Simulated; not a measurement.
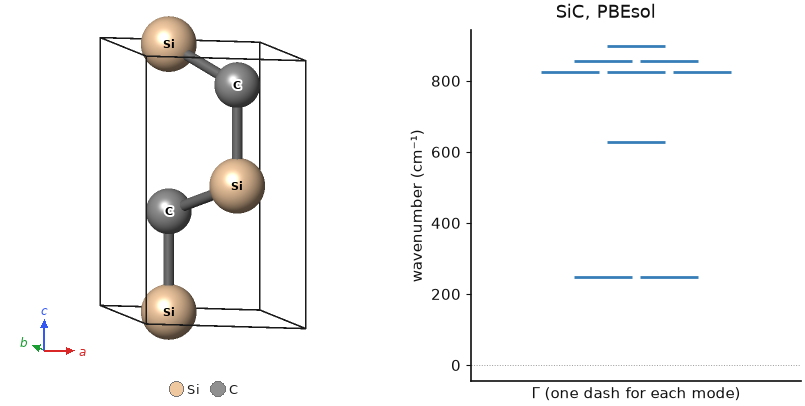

The picture above shows the zone-centre optical phonon frequencies (the three acoustic modes are left out) for SiC, space group P6_3mc (No. 186). The conventional cell is drawn beside the plot.

Starting cell:
```cif
data_structure
_symmetry_space_group_name_H-M 'P 1'
_symmetry_Int_Tables_number 1
_cell_length_a 3.0050
_cell_length_b 3.0050
_cell_length_c 4.9283
_cell_angle_alpha 90.000
_cell_angle_beta 90.000
_cell_angle_gamma 120.000
_cell_volume 38.54
loop_
_atom_site_label
_atom_site_type_symbol
_atom_site_fract_x
_atom_site_fract_y
_atom_site_fract_z
_atom_site_occupancy
Si1 Si 0.33333 0.66667 0.00461 1
Si2 Si 0.66667 0.33333 0.50461 1
C1 C 0.33333 0.66667 0.38039 1
C2 C 0.66667 0.33333 0.88039 1
```

Calculation: harmonic phonon frequencies at the zone centre with atoms at rest in the given cell, without the long-range term of polar modes, the three translations left out, imaginary frequencies are negative; plane waves with PAW datasets, Γ-centred k mesh. Level: PBEsol, no spin polarisation.

```csv
setting,value
wave cutoff,420 eV
k mesh,12×12×6
occupations,fixed
pressure,18 GPa
phonon method,linear response
```

This calculation gives: highest mode 896.9 cm⁻¹ and lowest optical mode 249.2 cm⁻¹.

Now the cell is compressed by 5.2 % in volume, to 9.13 Å³/atom, with shape and atoms relaxed (pressure 35 GPa against 18). Predict the effect.

The highest mode rises from 896.9 to 955.0 cm⁻¹ (+6.5 %) and the lowest optical mode falls from 249.2 to 244.2 cm⁻¹ (−2.0 %). The shift of the highest mode amounts to a Grüneisen parameter of 1.18.

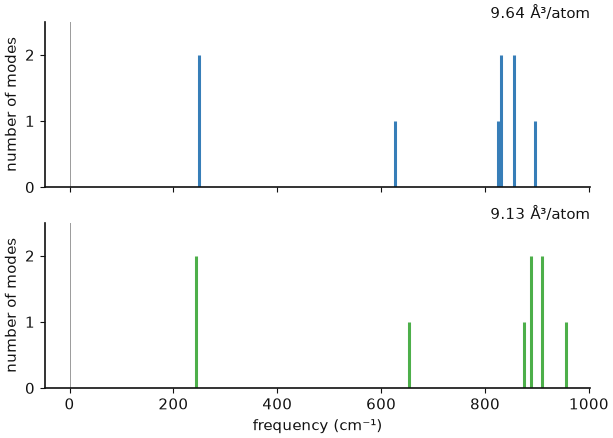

The two results together.

Cost: of two timed runs behind this (PBEsol phonon), the shorter took 66 s of wall time and the longer 68 s, on one thread of Intel Xeon 6975P-C (Granite Rapids). Launch command: `dft run input.yaml --threads 1 --pin off --max-ram 3072MiB --backend cpu --events-out ev --progress --plain --runs-dir out`. The hosts were shared with other jobs. The program was a development build.
